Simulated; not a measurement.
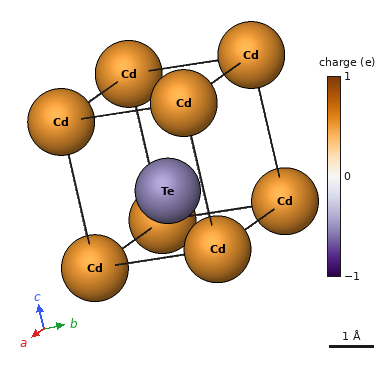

View slightly off an axis, drawn as a spheres-only model. The parallelepiped is the simulation cell. The atoms of this CdTe cell are coloured by their Bader charge.

Results below were computed with DFT PBE, scalar-relativistic, plane waves, PAW; the settings were plane-wave cutoff 420 eV, a 10×10×10 grid in reciprocal space, Gaussian smearing of 0.02 eV, no spin polarisation.

> Give the charges by element.

Most positive: Cd; most negative: Te. Charges: about Cd +0.5 e; Te -0.5 e.

The initial geometry was a structure as deposited in the Crystallography Open Database. Earlier steps of the study may have refined or changed the cell and positions. A calculation with the program used it as input.

Cost: a run of the PBE single point behind this (2 atoms in its input) took 53 s on one thread of Intel Xeon Platinum 8175M (Skylake/Cascade Lake). The host was shared with other jobs. The program was a development build.
